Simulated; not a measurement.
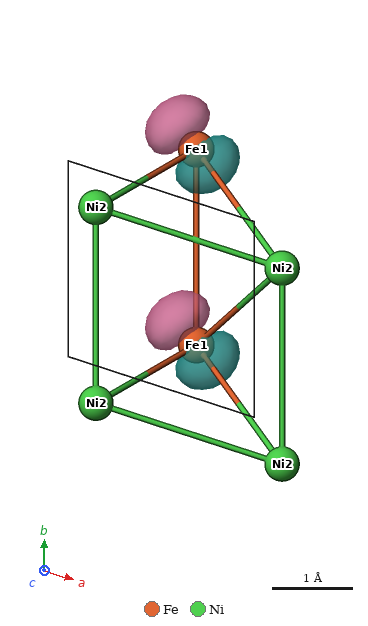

FeNi: one atom of the 2-atom cell (and its periodic copies) was moved a little. Density after less density before, teal at +3 and pink at −3 e/Å³, seen along the c axis; cell a = 2.45 Å, b = 2.45 Å, c = 3.95 Å, α = 90.00°, β = 90.00°, γ = 108.09°. The lobes lie largely inside the PAW sphere, where the density is a smoothed one.

Space group Cmmm; the calculation finds a residual pressure of about −15 GPa at this fixed cell; spin-polarised. Net moment 3.2 μB in the 2-atom cell of the calculation; not all magnetic orders were tried. The cell comes from a database of computed structures, not from a measurement.

Theory: DFT LDA, scalar-relativistic, plane waves, PAW.

Q: Find the displaced atom and its direction.

A: Fe1 moved towards the teal lobe, down and to the right in the picture. In the run the shift was 0.15 Å roughly along [1 −1 0] in the axes of the cell drawn.

Q: How much does the computed force on the atom change?

A: The force on it changes by 0.04 eV/Å along the move, against it: a stiffness of about 0.23 eV/Å² for this sublattice shift.

Run times: 3.3 min (moved atom) and 53 s (base cell), on 2 threads of Arm Neoverse N1, on a shared host.
